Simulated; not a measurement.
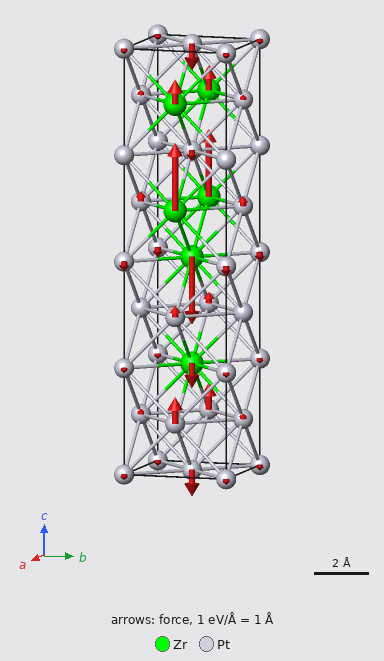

Starting geometry of an interface cell of composition ZrPt$_{3}$ with the computed forces as red arrows. The picture is a ball-and-stick view of the cell of the calculation (origin shifted), seen slightly off an axis.

Case: antiphase boundary on (0 0 1), shift by [0.5, 0, 0.5] of the cube.

These are results of an electronic-structure code, DFT PBE, scalar-relativistic, plane waves, PAW, not measurements.

The input:
```yaml
crystal:
  lattice:
    - [4.0466424897, 0.0, 0.0]
    - [0.0, 4.0466424897, 0.0]
    - [0.0, 0.0, 16.1865699587]
  atoms:
    - { symbol: Zr, position: [0.0, 0.0, 0.0] }
    - { symbol: Pt, position: [0.0, 0.5, 0.125] }
    - { symbol: Pt, position: [0.5, 0.0, 0.125] }
    - { symbol: Pt, position: [0.5, 0.5, 0.0] }
    - { symbol: Zr, position: [0.0, 0.0, 0.25] }
    - { symbol: Pt, position: [0.0, 0.5, 0.375] }
    - { symbol: Pt, position: [0.5, 0.0, 0.375] }
    - { symbol: Pt, position: [0.5, 0.5, 0.25] }
    - { symbol: Pt, position: [0.0, 0.0, 0.5] }
    - { symbol: Pt, position: [0.0, 0.5, 0.625] }
    - { symbol: Zr, position: [0.5, 0.0, 0.625] }
    - { symbol: Pt, position: [0.5, 0.5, 0.5] }
    - { symbol: Pt, position: [0.0, 0.0, 0.75] }
    - { symbol: Pt, position: [0.0, 0.5, 0.875] }
    - { symbol: Zr, position: [0.5, 0.0, 0.875] }
    - { symbol: Pt, position: [0.5, 0.5, 0.75] }
basis:
  ecutwfc: 420
kpoints:
  mp_grid: { grid: [8, 8, 2] }
hamiltonian:
  xc: pbe
scf:
  occupations: { method: gaussian, width: 0.1 }
output:
  forces: true
  stress: true
  eigenvalues: true
  populations: true
relax:
  adjacent_minimum: "off"
  f_tol: 0.02
  max_steps: 45
  cell: { fix: [a, b, alpha, beta, gamma], stress_tol: 0.1 }
```

Run as
```bash
dft run input.yaml --threads 4 --pin off --max-ram 9216MiB --backend cpu --events-out ev --progress --plain --runs-dir out
```

Is this structure relaxed? If not, where do the atoms go?

It isn't relaxed: the largest force vector, on Zr atoms, is 2.58 eV/Å. The atoms end up moving mostly along the starting forces (cosine between the two patterns 0.90). The largest moves relative to the cell, 0.21 Å, are those of Zr1 and Zr15. Zr15 goes along −c. By element the largest moves are Zr 0.21 Å, Pt 0.07 Å. Cell: a = b unchanged at 4.047 Å, c 16.187 → 16.400 Å (+1.3 %). Volume +1.3 %. Some distances before and after: Zr1–Zr15 2.861 → 3.193 Å, Pt4–Zr15 2.861 → 3.032 Å, Pt9–Zr11 2.861 → 2.736 Å, Pt7–Pt9 2.861 → 2.979 Å. After 3 accepted moves (6 points after the start) the energy has fallen by 0.769 eV per cell of the calculation. The largest force component goes from 2.6 to 0.0018 eV/Å. The pressure goes from 1.44 to −0.15 GPa. The line search rejected the trial steps at points 2, 4 of the run, counted from 0. The SCF was repeated once at an unchanged geometry on a basis and grid sized afresh for the cell, which shifted the energy by 1.3 meV per cell of the calculation at most. The run took 4.7 min on 4 threads of Intel(R) Xeon(R) Platinum 8488C (Sapphire Rapids), on a shared host, peak memory 2.1 GiB.
